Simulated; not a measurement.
# Run report: W18Se35O, single-point calculation (part 1 of 2)

The run: single-point calculation of W18Se35O (defect cell, 54 atoms in the cell). Method and program: DFT PBE, scalar-relativistic, plane waves, PAW, spin-polarised.

The structure derives from an entry of the Crystallography Open Database. Figures and captions count atoms from 1; the log counts them from 0 in places.

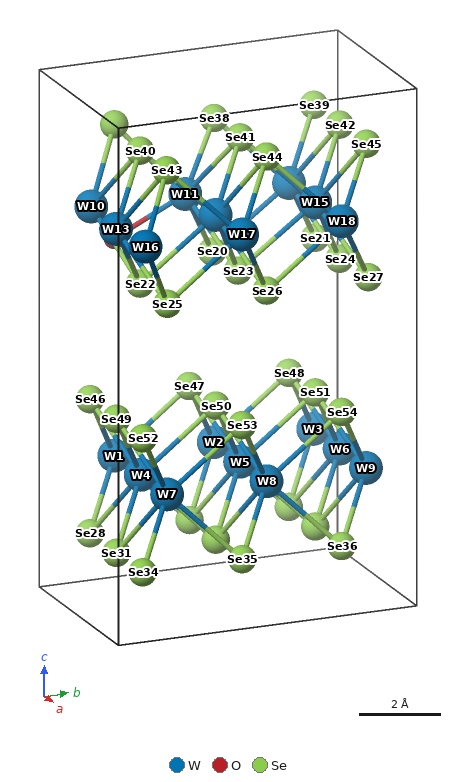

*The input geometry (ball-and-stick view of the cell of the calculation, seen slightly off an axis; atoms are numbered from 1 in the order of the input).*

Near neighbours in the crystal (not all of them lie inside the picture): W has 6 Se at 2.53 to 2.56 Å; W has 1 O at 2.08 Å and 5 Se at 2.53 to 2.56 Å; O has 3 W at 2.08 Å; Se has 3 W at 2.53 to 2.56 Å.

## Input
```yaml
crystal:
  lattice:
    - [9.87, 0.0, 0.0]
    - [-4.935, 8.547671, 0.0]
    - [0.0, 0.0, 12.97]
  atoms:
    - { symbol: W, position: [0.1110033084, 0.2221762173, 0.2494003622] }
    - { symbol: W, position: [0.110986222, 0.5554506596, 0.2499111058] }
    - { symbol: W, position: [0.1109751423, 0.8888725068, 0.249909041] }
    - { symbol: W, position: [0.4442778683, 0.2221935167, 0.2499067665] }
    - { symbol: W, position: [0.4442801739, 0.5554335496, 0.2499102468] }
    - { symbol: W, position: [0.4443169057, 0.8888192618, 0.2497629631] }
    - { symbol: W, position: [0.777734203, 0.2221941758, 0.2499039053] }
    - { symbol: W, position: [0.7776726936, 0.5555045415, 0.249774514] }
    - { symbol: W, position: [0.7777291899, 0.8888635208, 0.2499049538] }
    - { symbol: W, position: [0.215891825, 0.1170720921, 0.7509101388] }
    - { symbol: W, position: [0.2159194728, 0.432180524, 0.7509463816] }
    - { symbol: W, position: [0.2228834557, 0.7781561242, 0.7465468439] }
    - { symbol: W, position: [0.5548933626, 0.1101378772, 0.746532953] }
    - { symbol: W, position: [0.5547484657, 0.4440225649, 0.7479931558] }
    - { symbol: W, position: [0.5549329319, 0.7780819767, 0.7465543832] }
    - { symbol: W, position: [0.9008557645, 0.1170779691, 0.7509032332] }
    - { symbol: W, position: [0.8890450623, 0.4440749379, 0.7479856174] }
    - { symbol: W, position: [0.8890327416, 0.7783043593, 0.7479828486] }
    - { symbol: O, position: [0.1108841735, 0.2221559095, 0.6694036089] }
    - { symbol: Se, position: [0.1115187588, 0.5498306537, 0.6190745497] }
    - { symbol: Se, position: [0.1114693453, 0.8950368429, 0.6190331003] }
    - { symbol: Se, position: [0.4379524089, 0.2215514028, 0.6190484339] }
    - { symbol: Se, position: [0.437977333, 0.5497541891, 0.6190833813] }
    - { symbol: Se, position: [0.4442455182, 0.8887608674, 0.6167011684] }
    - { symbol: Se, position: [0.7832406001, 0.2215550394, 0.6190755161] }
    - { symbol: Se, position: [0.7775967749, 0.5554604864, 0.6184218035] }
    - { symbol: Se, position: [0.7832496067, 0.8949980113, 0.6190498402] }
    - { symbol: Se, position: [0.2223399856, 0.1108085633, 0.1203219372] }
    - { symbol: Se, position: [0.222348819, 0.4448829176, 0.1203226537] }
    - { symbol: Se, position: [0.2220068586, 0.7776755771, 0.1202360208] }
    - { symbol: Se, position: [0.5554836159, 0.1111488847, 0.1202482083] }
    - { symbol: Se, position: [0.5553631359, 0.4443573411, 0.1201650863] }
    - { symbol: Se, position: [0.5554883323, 0.7776672161, 0.1202423041] }
    - { symbol: Se, position: [0.8882962528, 0.1108079504, 0.1203234413] }
    - { symbol: Se, position: [0.8888327223, 0.4443612315, 0.1201626822] }
    - { symbol: Se, position: [0.8888239089, 0.7778021382, 0.1201562816] }
    - { symbol: Se, position: [0.1108840131, 0.2220902771, 0.889852767] }
    - { symbol: Se, position: [0.1128784753, 0.5558416024, 0.8766765209] }
    - { symbol: Se, position: [0.1128411775, 0.8904276055, 0.8766859811] }
    - { symbol: Se, position: [0.4426000291, 0.2202027464, 0.8766651788] }
    - { symbol: Se, position: [0.4426261077, 0.5557399105, 0.8766832846] }
    - { symbol: Se, position: [0.4442475955, 0.8887798212, 0.8759769462] }
    - { symbol: Se, position: [0.7772374381, 0.2201821794, 0.8766309062] }
    - { symbol: Se, position: [0.7775985587, 0.5554597407, 0.8775922868] }
    - { symbol: Se, position: [0.7772791403, 0.8903855722, 0.8766656586] }
    - { symbol: Se, position: [0.2217222991, 0.1114320462, 0.3794747822] }
    - { symbol: Se, position: [0.2217282672, 0.443637233, 0.3794781334] }
    - { symbol: Se, position: [0.2220881821, 0.7777187568, 0.3794060925] }
    - { symbol: Se, position: [0.5554470799, 0.1110733291, 0.3793853135] }
    - { symbol: Se, position: [0.5554021047, 0.4443726877, 0.3794026805] }
    - { symbol: Se, position: [0.5554532594, 0.7777103789, 0.3793955123] }
    - { symbol: Se, position: [0.8895333023, 0.1114277802, 0.3794650936] }
    - { symbol: Se, position: [0.8888102839, 0.4443735894, 0.3794031187] }
    - { symbol: Se, position: [0.8888043366, 0.7777681375, 0.3794084286] }
magnetization:
  spin_polarized: true
basis:
  ecutwfc: 420
  fft_grid_basis: typed
kpoints:
  mp_grid: { grid: [3, 3, 1] }
hamiltonian:
  xc: pbe
  pseudopotentials: { kind: paw }
scf:
  occupations: { method: gaussian, width: 0.05 }
  n_extra_bands: 20
output:
  forces: true
  stress: false
  eigenvalues: true
  bader: false
  write_density: false
  volumetric_format: npy
  populations: true
  band_densities: [{ e_range: [-1.12, -0.51] }, { e_range: [0.51, 1.12] }]
  dos:
    e_range: [-30, 8]
    de: 0.02
    method: { smearing: { sigma: 0.03, scheme: gaussian } }
    projected: { site_lists: { O: [O], Se: [Se], W: [W] } }
checkpoint:
  read: start.run
  write: ck
  compress: false
  write_wavefunctions: false
  write_every: 100000
```

Machine: 8 threads of Intel Xeon @ 2.50GHz (Skylake/Cascade Lake), 32 GiB of memory available, shared host.

Launch command:
```bash
dft run input.yaml --threads 8 --pin off --max-ram 16384MiB --backend cpu --events-out ev --progress --plain --runs-dir out
```

## The program's output
```
Warning: checkpoint.read: spin seed differs: saved f64abe181d30…, current fabeab18c3a5…; the loaded state replaces the seed-built initial guess (but the starting_ns of a DFT+U solve that opens without the state's occupation matrices), so the run may converge into the producing seed's basin, or, where the symmetry group that follows from this deck's starting moments and starting_ns does not hold the saved magnetisation, lose that magnetisation at its first build. Where atoms have moved since the state was saved, this difference can also decide whether moments are moved with them. A self-consistent run of this deck without the state starts from its starting moments and, under a DFT+U term, its starting_ns
scf.n_extra_bands = 20 over 409 filled bands (N_el = 818.0): the run solves 429 bands
Engine: dft, x86_64-unknown-linux-gnu
Pseudopotentials: kind: paw
Pseudopotential: W, paw, valence charge 14, recommended cutoff 420 eV (normal), W.paw
Pseudopotential: O, paw, valence charge 6, recommended cutoff 420 eV (normal), O.paw
Pseudopotential: Se, paw, valence charge 16, recommended cutoff 420 eV (normal), Se.paw
Functional definition: PBE
  parameter kappa = 0.804
  parameter beta = 0.06672455060314922
  exchange = pbe_x(kappa = kappa, mu = beta*pi^2/3)
  correlation = pbe_c(beta = beta)
Crystal: 54 atoms, lattice volume = 1094.221 Å³
Basis set: ecut = 420 eV, 21415 PW (Γ), exchange–correlation on 144×144×180 points (8 copies of the dense FFT grid, shifted against one another)
Bands: 429, of which v1, the nominal top of the filled ones, is band 409 counted from 1 (408 counted from 0)
Symmetry: 1 space group operations
Space group: P1 (ITA 1), of the structure as read, at distance tolerance 1.0e-4 Å
k-points: 5 of 9 (time reversal used)
Non-local potential: W, projectors of the file, l = 0: 3, l = 1: 2, l = 2: 2, l = 3: 1
Non-local potential: O, projectors of the file, l = 0: 2, l = 1: 2, l = 2: 1
Non-local potential: Se, projectors of the file, l = 0: 2, l = 1: 2, l = 2: 3, l = 3: 1
PAW form: soft (Blöchl's): semilocal exchange-correlation on the pseudo side does not see the compensation charge
PAW one-centre angular grid: W, 590 points (default); XC on 64 Gauss nodes
PAW one-centre angular grid: O, 110 points (default); XC on 64 Gauss nodes
PAW one-centre angular grid: Se, 590 points (default); XC on 64 Gauss nodes
Initial density: read from a saved state, or passed on in memory by an earlier SCF of this step, an earlier step, the calling program or the single point that the run made first
Stability of the state it starts from, as read at its close in the collinear treatment: not read negative (Ritz values of 1 − χ₀K, real part plus size of imaginary part, from 0.98 to 1.0, by its mixing steps under no symmetry); its run was given moments
Initial wavefunctions: pseudopotential atomic-orbital guess
Functional: x = pbe(κ = 0.804, μ = 0.2195149727645171), c = pbe(β = 0.06672455060314922)
iter 1 solved again at ethr=5.67e-8 eV; its pass at ethr=3.10e-3 eV (dr2=4.64e-4 eV) is discarded
SCF iter   1: F=—  HF=-378940.118373 eV  |F-HF|=—  |Δ(HF+E_count)|=         —  Δρ=5.52e-7 (↑5.52e-7 ↓5.52e-7)  dr2=3.73e-8  dr2_m=4.81e-13  M=0.000 μB ∫|m|=0.000 μB  β_m=0.30  ethr=5.67e-8  ⟨swp⟩=4.0  Hψ=27812  notcnv=0
eigensolver tolerance schedule: the retry pair's looser diagonalisation over-reported the residual by 12433.60 of it (diagonalisation noise at 0.29 of the residual, at the tolerance the schedule requests for it); recorded, not acted on — ethr = c·dr2/N_el stays at c = 1.0e-1
preconditioner: auto → Resta (q_TF=auto, 2.599 Å⁻¹)  ε∞=8.3  [insulator: Δε(μ)=1.038 eV  Ē_g=7.454 eV  σ=0.050 eV  W_gap=1.00  n_scr=316 (ndim 8)  ℏωp=20.2 eV  f_vac=0.051  D(μ)=0.00/eV (n_scr^D=0)  ε∞_Penn≈8.3]
spin=Collinear: Resta preconditioning applied to the charge; magnetization (m = ρ↑ − ρ↓) channel mixes plain (no charge-response kernel on spin).
SCF iter   2: F=—  HF=-378940.117633 eV  |F-HF|=—  |Δ(HF+E_count)|=   7.40e-4  Δρ=3.27e-7 (↑3.27e-7 ↓3.27e-7)  dr2=1.13e-8  dr2_m=2.59e-13  M=0.000 μB ∫|m|=0.000 μB  β_m=0.39  ethr=4.56e-12  ⟨swp⟩=7.0  Hψ=20368  notcnv=0
SCF iter   3: F=-378940.117633 eV  HF=-378940.117633 eV  |F-HF|=5.36e-9  |Δ(HF+E_count)|=   4.83e-9  Δρ=2.33e-7 (↑2.31e-7 ↓2.33e-7)  dr2=5.56e-9  dr2_m=1.10e-13  M=0.000 μB ∫|m|=0.000 μB  ethr=1.39e-12  ⟨swp⟩=1.0  Hψ=9880  notcnv=0
SCF 1 converged in 3 iterations: F = -378940.117633 eV  dr2 = 5.56e-9
  greatest PAW one-centre occupation: 1.000 electrons in one spin orbital (limit 2), on the Se atom at site 41 (counted from 0), in its partial waves of l = 2
NSCF: frozen V_eff on 5 k-points
SCF converged after 3 iterations
Magnetization: 0.0000 μB (409.0000 up, 409.0000 down)
Absolute magnetization: 0.0000 μB (∫|ρ↑−ρ↓|, with the PAW one-centre terms)
Spin contamination: 0.0000 ħ² per cell (⟨S²⟩ above its minimum at these occupations)
Per-site moments (μB) at R_I (Å): [(-5.881022832924555e-9, 1.0457077860501638), (-3.265828185231911e-9, 1.0454689036797455), (-2.704066123177727e-9, 1.0454792186808142), (-2.1867746597107337e-9, 1.0454760786732527), (5.149834506712479e-10, 1.045468650462536), (3.8944786585187323e-10, 1.0462521037023325), (2.7273798213908367e-10, 1.0454879933822039), (-1.584994595314584e-9, 1.0465028423653835), (-7.101638221624865e-10, 1.045481532475281), (4.4160424289869626e-8, 0.8595866524303207), (4.5574796107301674e-8, 0.8594819353316295), (8.434674236746399e-10, 1.0434118469463554), (3.8454212824789284e-9, 1.0434451201210313), (-1.2027681748530977e-8, 1.0448199380132637), (-1.4247795789662816e-9, 1.0434352746793656), (4.4890013945039154e-8, 0.8593763299147424), (-1.6149383549632087e-8, 1.0447441994055304), (-1.292001075951111e-8, 1.0447855290618822), (8.240769857380691e-8, 0.8593763299147424), (-1.3300804576716452e-8, 1.0447441994055304), (-1.2323296408731355e-8, 1.0447855290618822), (-1.3662575420520356e-8, 1.0448633260117093), (-1.3661449207020131e-8, 1.0448199380132637), (-5.076929781900319e-9, 1.0448732138450427), (-1.2085582500375895e-8, 1.0448608945675797), (-2.1906771216462562e-9, 1.0477669605528868), (-1.2489316329408175e-8, 1.0448276325091375), (8.74997184002685e-10, 1.0454760786732527), (5.98340470457063e-10, 1.045468650462536), (7.040855603995677e-10, 1.0462521037023325), (1.753692832842717e-10, 1.0462606436462123), (6.240893442994486e-10, 1.0465431628604163), (-1.0868255401351889e-9, 1.0462653030387898), (7.805523684010865e-10, 1.045481532475281), (7.17325728568667e-10, 1.0465352621230244), (-2.020368797156841e-10, 1.0465428027526158), (-3.2097769497512e-8, 1.049273466875795), (-1.2566364812421586e-8, 1.045553114681241), (-1.2113320446227419e-8, 1.0455489806906486), (-1.2940540922394007e-8, 1.0456412527658654), (-1.2743632725503689e-8, 1.045571776742886), (-3.710783718579039e-9, 1.0434118469463554), (-1.2682749116342744e-8, 1.04559114149368), (-2.7374903678949876e-10, 1.0479119761889735), (-1.254087074899615e-8, 1.0456252180169925), (9.331699840145843e-10, 1.0459633703565923), (5.836196692069056e-10, 1.0459696629412316), (1.4089265241050796e-9, 1.0460280705943135), (3.9834351387317625e-10, 1.0460260778870993), (1.361071468722783e-9, 1.0457936809284727), (2.420910497505929e-10, 1.046016693431903), (1.8272671563265374e-9, 1.045946900223284), (3.6982748568375113e-10, 1.0457740785088663), (6.235351790579335e-10, 1.0457866638084066)]
Free energy (F): -378940.117633 eV
Harris-Foulkes:  -378940.117633 eV  (|F-HF|=5.36e-9)
Internal energy: -378940.117633 eV  (E = F + TS)
E sigma→0 (E₀):  -378940.117633 eV
Fermi energy:    13.315420 eV
--- Per-component energies (eV) ---
  E_band       = -14982.354426
  E_kinetic    = 12459.076424
  E_local      = -101914.671452  (includes V_loc(G=0)·N_el)
  E_nonlocal   = -20775.385285
  E_hartree    = 48868.994600
  E_xc         = -8543.191551
  E_vxc        = -7852.894486  (∫ρ·V_xc dr)
  E_paw        = -221185.589567  (= ΣΔE_a)
  E_vpaw       = 5363.550603  (= ΣTr[D̂ρ^β])
  E_aug_tail   = -0.019342  (compensation charges beyond the density's cutoff)
  E_ewald      = -87849.331459
  E_smearing   = -0.000000  (= −TS)
  E_closure    = 0.000000  (closes the sum)
  Σ components = -378940.117633   (vs F -378940.117633, Δ=0.00e0)
--- Forces (eV/Å), atoms counted from 1 ---
  atom   1  W     -0.00034097    -0.00083615    -0.00338655
  atom   2  W     -0.00004039    -0.00168445    -0.00015153
  atom   3  W     -0.00094766     0.00115292     0.00000440
  atom   4  W     -0.00005732    -0.00028929     0.00022486
  atom   5  W      0.00044652    -0.00062761    -0.00010312
  atom   6  W      0.00051971     0.00113500     0.00817838
  atom   7  W      0.00115329    -0.00013898     0.00048545
  atom   8  W     -0.00037162     0.00005728     0.00046671
  atom   9  W      0.00042586     0.00155616     0.00038187
  atom  10  W     -0.02950864     0.02256736    -0.03446442
  atom  11  W      0.00174537    -0.03587215    -0.03727640
  atom  12  W     -0.00391684    -0.00543357     0.00825558
  atom  13  W     -0.00140973     0.00802966     0.00941011
  atom  14  W     -0.01064619    -0.00352947     0.00823978
  atom  15  W      0.00487319    -0.00261525     0.00792784
  atom  16  W      0.02906833     0.01849692    -0.03211280
  atom  17  W      0.00565817    -0.00812330     0.01104432
  atom  18  W     -0.00271386     0.00834164     0.01071080
  atom  19  O      0.00271836    -0.00235215     0.02235708
  atom  20  Se     0.01290522    -0.00336184     0.00064294
  atom  21  Se     0.00570902     0.01256915     0.00338854
  atom  22  Se    -0.00530237    -0.01024071     0.00369684
  atom  23  Se    -0.01204116    -0.00168623     0.00145999
  atom  24  Se     0.00000077     0.00137072     0.00420797
  atom  25  Se     0.00882337    -0.00923723    -0.00057344
  atom  26  Se    -0.00035888    -0.00080995     0.00899296
  atom  27  Se    -0.00584547     0.01312162     0.00314399
  atom  28  Se    -0.00202770     0.00193058    -0.01068488
  atom  29  Se     0.00026560    -0.00319865    -0.01102976
  atom  30  Se     0.00050225     0.00024972     0.00191464
  atom  31  Se    -0.00001681     0.00008843     0.00065108
  atom  32  Se     0.00128195     0.00017608    -0.00050840
  atom  33  Se    -0.00045357     0.00025510     0.00123446
  atom  34  Se     0.00151196     0.00163775    -0.01084176
  atom  35  Se    -0.00174630    -0.00018611    -0.00049467
  atom  36  Se    -0.00044471    -0.00161218     0.00035398
  atom  37  Se    -0.00131750     0.00143881     0.00397995
  atom  38  Se    -0.01092802     0.00760553     0.00005007
  atom  39  Se     0.00444353    -0.01461371    -0.00220779
  atom  40  Se     0.01615518     0.00068197    -0.00200383
  atom  41  Se     0.01058145     0.01170938    -0.00146729
  atom  42  Se     0.00021011     0.00165449     0.00227507
  atom  43  Se    -0.01230053     0.00437190     0.00200172
  atom  44  Se     0.00014871     0.00005224     0.01299967
  atom  45  Se    -0.00497391    -0.01299628    -0.00116975
  atom  46  Se    -0.00498254     0.00339709     0.00012743
  atom  47  Se     0.00008693    -0.00622219     0.00047847
  atom  48  Se    -0.00231287    -0.00156554     0.00239644
  atom  49  Se     0.00009394     0.00324307     0.00393954
  atom  50  Se    -0.00121915    -0.00097147    -0.00026429
  atom  51  Se     0.00235561    -0.00145361     0.00318899
  atom  52  Se     0.00460904     0.00332212     0.00127403
  atom  53  Se     0.00042705    -0.00137816    -0.00024704
  atom  54  Se    -0.00049592     0.00082368    -0.00109280
  max |Σ_I F_I| component: 5.42e-6 eV/Å
--- Band table (eV; the first three rows and the last of 10) ---
```

Run time: the run behind this (54 atoms in its input, 3 SCF iterations) took 16 min of wall time on 8 threads of Intel Xeon Platinum 8259CL (Skylake/Cascade Lake). The machine was shared, so the time is rough. The program was a development build.
